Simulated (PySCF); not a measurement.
## KBr: 7 runs along one coordinate

System: KBr (Fm-3m, 2 atoms in the cell).
Method: Kohn-Sham DFT of a periodic cell in Gaussian orbitals, LDA, DZVP-MOLOPT-SR/GTH-PBE, no spin polarisation (PySCF 2.14.0).

The 7 runs differ only in the geometry, by an even scaling of the cell at fixed fractional positions. The structure derives from an entry of the Crystallography Open Database.

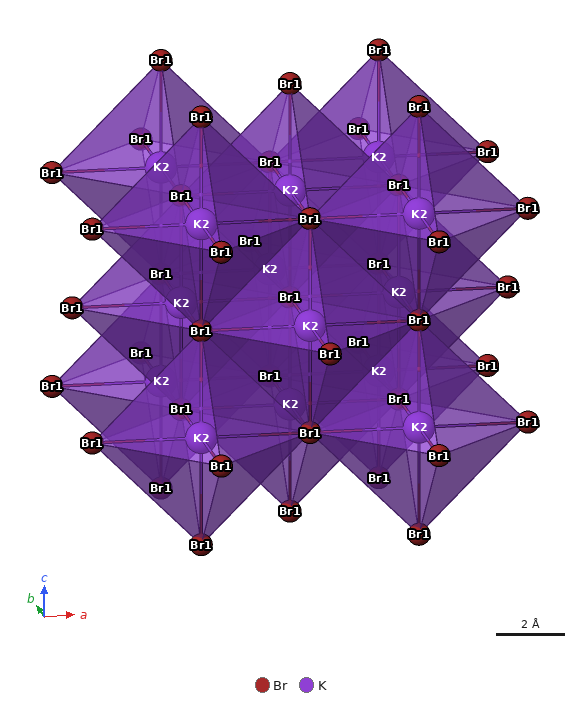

Figure 1. The structure of run 4 (polyhedral view of the cell 4 times as large as that of the calculation, set on its symmetry axes, seen slightly off an axis; polyhedra are completed across the faces of the cell; atoms are numbered from 1 in the order of the input). An atom can appear more than once, as a periodic image.

## The input of run 4
```python
import json
import numpy as np
from pyscf.pbc import gto, scf, dft, df

cell = gto.Cell()
cell.basis = {'Br': 'DZVP-MOLOPT-SR-GTH-q7', 'K': 'DZVP-MOLOPT-SR-GTH-q9'}
cell.pseudo = {'Br': 'GTH-PBE-q7', 'K': 'GTH-PBE-q9'}
cell.fromfile('POSCAR', format='poscar')
cell.ke_cutoff = 86  # hartree
cell.exp_to_discard = 0.02
cell.precision = 1e-08
cell.space_group_symmetry = True
cell.symmorphic = False
cell.max_memory = 5880  # MB
cell.verbose = 4
cell.build()

res = {}
kpts = cell.make_kpts([3, 3, 3], space_group_symmetry=True, time_reversal_symmetry=True)
cell.space_group_symmetry = False  # the mesh holds the operations; no search on the supercells of the integral code
mf = dft.KRKS(cell, kpts, xc='LDA_X,LDA_C_PW')
mf = mf.multigrid_numint()
mf = mf.smearing(sigma=0.00183747, method='fermi')  # hartree
mf.conv_tol = 1e-07
mf.max_cycle = 60

mf.kernel()
res.update(converged=bool(mf.converged), e_tot=mf.e_tot, nelec=cell.nelectron, nao=cell.nao, mesh=list(map(int, cell.mesh)), a=cell.lattice_vectors().tolist(), coords=cell.atom_coords().tolist(),
           mo_energy=[np.real(x).tolist() for x in mf.mo_energy], mo_occ=[np.real(x).tolist() for x in mf.mo_occ])
res.update(e_free=mf.e_free, e_zero=mf.e_zero)
res.update(kpts=kpts.kpts_scaled_ibz.tolist(), weights=kpts.weights_ibz.tolist())
res['parts'] = {k: float(np.real(v)) for k, v in mf.scf_summary.items() if np.isscalar(v)}
json.dump(res, open('results.json', 'w'))
if not mf.converged:
    raise SystemExit('SCF not converged')

print('levels (eV)')
for i, kp in enumerate(res['kpts'][:40]):
    print('k %7.4f %7.4f %7.4f  ' % tuple(kp), ' '.join('%.3f' % (x * 27.211386) for x in res['mo_energy'][i][:13]))

mf = mf.to_khf()  # unfold to the whole mesh
kpts = mf.kpts
# Mulliken populations
dm, s = np.asarray(mf.make_rdm1()), np.asarray(mf.get_ovlp())
sites = cell.aoslice_by_atom()[:, 2:]
tot = np.einsum('kij,kji->i', dm, s).real / len(kpts)
res['mulliken'] = [cell.atom_charge(i) - tot[a0:a1].sum() for i, (a0, a1) in enumerate(sites)]
print('Mulliken charges', np.round(res['mulliken'], 5))
res['done'] = True
json.dump(res, open('results.json', 'w'))
```

## File POSCAR of run 4
```
KBr
1.0
    0.0000000000      3.3000000000      3.3000000000
    3.3000000000      0.0000000000      3.3000000000
    3.3000000000      3.3000000000      0.0000000000
Br K
1 1
Direct
    0.5000000000      0.5000000000      0.5000000000
    0.0000000000      0.0000000000      0.0000000000
```

Command:
```bash
OMP_NUM_THREADS=4 python -u run.py > log
```

Run 5 differs from it as follows:
```diff
-    0.0000000000      3.3000000000      3.3000000000
-    3.3000000000      0.0000000000      3.3000000000
-    3.3000000000      3.3000000000      0.0000000000
+    0.0000000000      3.3218549415      3.3218549415
+    3.3218549415      0.0000000000      3.3218549415
+    3.3218549415      3.3218549415      0.0000000000
```

## Results, with one run withheld

```tsv
run	volume per atom (Å³)	free energy per atom, from the lowest run given (meV)	gap on the mesh (eV)
1	33.781	0.00	4.26
2	34.500	1.88	4.20
3	35.218	5.31	4.14
4	35.937	10.10	4.09
5	36.656	?	?
6	37.374	23.14	3.98
7	38.093	31.11	3.93
```

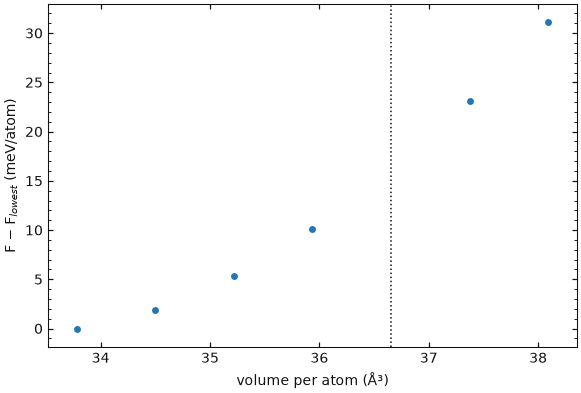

Figure 2. Free energy per atom of the runs given; the dotted line marks run 5.

Fit the runs given and predict run 5.

A cubic polynomial in V^(−2/3) (the Birch–Murnaghan form), fitted to the 6 runs given, misses them by under 0.01 meV per atom. With x = V^(−2/3) − 0.09212 Å⁻², it reads F = 8.8472 − 4156.9 x + 4.6181e+05 x² + 2.4294e+06 x³ (meV per atom). At run 5 it gives 16.10 meV per atom, and the run itself gives 16.09. The fit has no minimum inside this range. The gap on the mesh goes, without turning, from 4.26 eV in run 1 to 3.93 eV in run 7; run 5 has 4.03 eV. These are gaps of this functional on this mesh, which can miss the band edges; they aren't the measured gap.

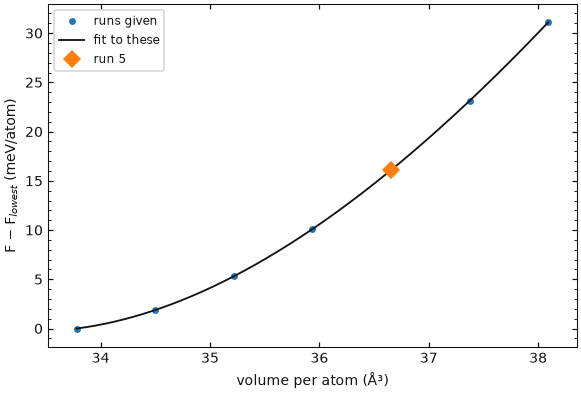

Figure 3. The fit and the withheld run.

## Output (run 5)
```
Discarded 0 diffused primitive functions, 0 contracted functions
time reversal: False
k-points in IBZ                         weights
  0:  0.000000,  0.000000,  0.000000    1/27
  1:  0.666667,  0.666667,  0.000000    6/27
  2:  0.666667,  0.666667,  0.333333    12/27
  3:  0.666667,  0.666667,  0.666667    8/27

******** <class 'pyscf.pbc.scf.smearing.SmearingKsymAdaptedKRKS'> ********
method = SmearingKsymAdaptedKRKS
initial guess = minao
damping factor = 0
level_shift factor = 0
DIIS = <class 'pyscf.scf.diis.CDIIS'>
diis_start_cycle = 1
diis_space = 8
diis_damp = 0
SCF conv_tol = 1e-07
SCF conv_tol_grad = None
SCF max_cycles = 60
direct_scf = True
direct_scf_tol = 1e-13

******** PBC SCF flags ********
N kpts (BZ) = 27
N kpts (IBZ) = 4
Exchange divergence treatment (exxdiv) = ewald
    madelung (= occupied orbital energy shift) = 0.12172940357919657
    Total energy shift due to Ewald probe charge = -1/2 * Nelec*madelung = -0.973835228634
DF object = <pyscf.pbc.df.fft.FFTDF object>
XC functionals = LDA_X,LDA_C_PW
small_rho_cutoff = 0
Uniform grid, mesh = [39 39 39]
Set gradient conv threshold to 0.000316228
nelec by numeric integration = 16.00003082812724
init E= -41.6142079844689
    sigma = 0.00183747  Optimized mu = 0.100790446366  entropy = -0
nelec by numeric integration = 16.000000000001165
    Total E(T) = -41.6602166298322  Free energy = -41.6602166298322  E0 = -41.6602166298322
cycle= 1 E= -41.6602166298322  delta_E= -0.046  |g|= 0.0142  |ddm|= 2.69
    sigma = 0.00183747  Optimized mu = 0.104788852095  entropy = -0
nelec by numeric integration = 16.000000000001215
    Total E(T) = -41.6602383877703  Free energy = -41.6602383877703  E0 = -41.6602383877703
cycle= 2 E= -41.6602383877703  delta_E= -2.18e-05  |g|= 0.00602  |ddm|= 0.0981
    sigma = 0.00183747  Optimized mu = 0.103704019708  entropy = -0
nelec by numeric integration = 16.000000000001194
    Total E(T) = -41.66024547589  Free energy = -41.66024547589  E0 = -41.66024547589
cycle= 3 E= -41.66024547589  delta_E= -7.09e-06  |g|= 0.00318  |ddm|= 0.0284
    sigma = 0.00183747  Optimized mu = 0.103794752883  entropy = -0
nelec by numeric integration = 16.00000000000121
    Total E(T) = -41.6602473596053  Free energy = -41.6602473596053  E0 = -41.6602473596053
cycle= 4 E= -41.6602473596053  delta_E= -1.88e-06  |g|= 0.000434  |ddm|= 0.0101
    sigma = 0.00183747  Optimized mu = 0.103841189517  entropy = -0
nelec by numeric integration = 16.000000000001197
    Total E(T) = -41.6602473858776  Free energy = -41.6602473858776  E0 = -41.6602473858776
cycle= 5 E= -41.6602473858776  delta_E= -2.63e-08  |g|= 1.29e-05  |ddm|= 0.00224
    sigma = 0.00183747  Optimized mu = 0.103841885977  entropy = -0
nelec by numeric integration = 16.000000000001197
    Total E(T) = -41.6602473858708  Free energy = -41.6602473858708  E0 = -41.6602473858708
Extra cycle  E= -41.6602473858708  delta_E= 6.81e-12  |g|= 1.39e-05  |ddm|= 7.36e-05
converged SCF energy = -41.6602473858708
levels (eV)
k  0.0000  0.0000  0.0000   -27.075 -11.389 -10.366 -10.366 -10.366 0.858 0.858 0.858 4.891 8.964 8.964 8.964 9.546
k  0.6667  0.6667  0.0000   -27.070 -11.394 -10.394 -10.394 -10.331 -0.012 0.618 0.618 7.157 7.289 10.119 10.712 10.783
k  0.6667  0.6667  0.3333   -27.069 -11.441 -10.432 -10.385 -10.241 0.017 0.211 0.494 8.028 8.777 9.578 9.896 10.909
k  0.6667  0.6667  0.6667   -27.071 -11.528 -10.371 -10.371 -10.174 -0.138 0.587 0.587 6.948 8.506 10.010 10.010 10.656
Mulliken charges [-0.55177  0.55177]
```

Timing: 7 timed runs behind this (inputs of 2 atoms) needed 94 s to 2.1 min of wall time each (median 98 s), on 4 threads of Arm Neoverse V2. The hosts were shared with other jobs, which can slow a run.
